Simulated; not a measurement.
The structure in question:

```
Ge
1.0
     3.87706    0.00000    0.00000
    -1.93853    3.35763    0.00000
     0.00000    0.00000    6.39847
Ge
4
Direct
  0.66667 0.33333 0.06308
  0.33333 0.66667 0.56308
  0.66667 0.33333 0.43692
  0.33333 0.66667 0.93692
```

Question: Summarise the structure in words.

Answer: The element is germanium. It belongs to space group P6_3/mmc (No. 194) and has a primitive hexagonal lattice. It adopts the structure known as hexagonal diamond (lonsdaleite type). The cell holds four atoms. The neighbours of Ge are four Ge in a tetrahedral arrangement at 2.38 to 2.39 Å. The bonds build a three-dimensional framework.

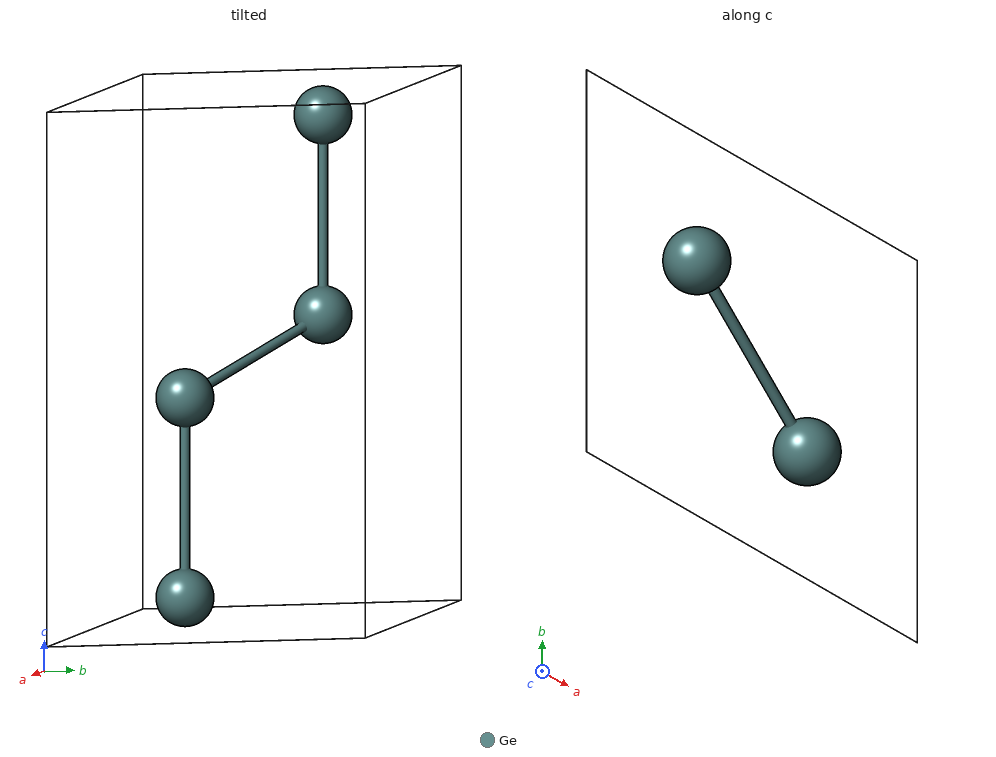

View slightly off an axis and along the c axis, drawn as a ball-and-stick model. The lines enclose the conventional unit cell; boundary atoms appear with their images. Colours: germanium teal.

It goes back to a structure listed in the Materials Project. The cell was then strained or its atoms displaced on purpose. The atoms were relaxed in a fixed cell with DFT PBEsol, scalar-relativistic, plane waves, PAW.

At this level of theory the run's own cell isn't at rest (compressed, at 8 GPa), so its distances can differ from those at equilibrium, the more so the softer the solid.

Timing: the PBEsol relaxation behind this (4 atoms in its input) took 51 s on one thread of Arm Neoverse V2, with a peak memory of 0.61 GiB. The command was `dft run input.yaml --threads 1 --pin off --max-ram 2560MiB --backend cpu --events-out ev --progress --plain --runs-dir out`. The host was shared, and the program was a development build.
